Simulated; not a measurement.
```
Hg Te
1.0
     6.18566    0.00000    0.00000
     0.00000    6.18566    0.00000
     0.00000    0.00000    6.18566
Hg Te
4 4
Direct
  0.00000 0.00000 0.00000
  0.50000 0.50000 0.00000
  0.50000 0.00000 0.50000
  0.00000 0.50000 0.50000
  0.50000 0.00000 0.00000
  0.00000 0.50000 0.00000
  0.00000 0.00000 0.50000
  0.50000 0.50000 0.50000
```

Space group Fm-3m; computed pressure about −4 GPa in this cell.

Level of theory: Kohn-Sham DFT of a periodic cell, PBEsol, spin-orbit coupling, built-in PAW.

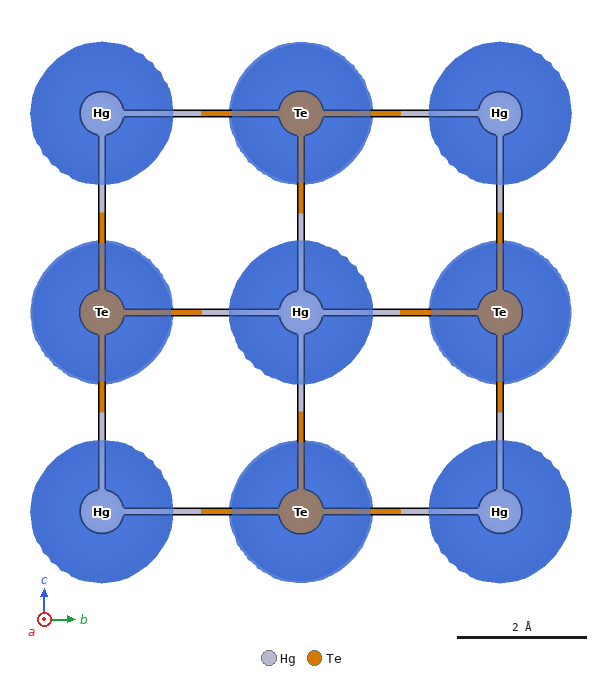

HgTe. Isosurface of the valence electron density at 0.5 e/Å³ (blue), seen along the a axis. Sticks mark near contacts.

### Which contacts does the surface bridge?

At this value the density breaks into separate islands; it holds about 80 % of the electrons treated as valence. It bridges none of the near contacts. It is pinched off along the shortest Hg–Te (3.09 Å) contacts. On the grid the lowest density along these lines, outside the cores, is 0.23 e/Å³ (Hg–Te, 3.09 Å).

The PBEsol band structure with spin-orbit coupling behind this (2 atoms in its input) took 19 s on 2 threads of Arm Neoverse V2. The host was shared, and the program was a development build.
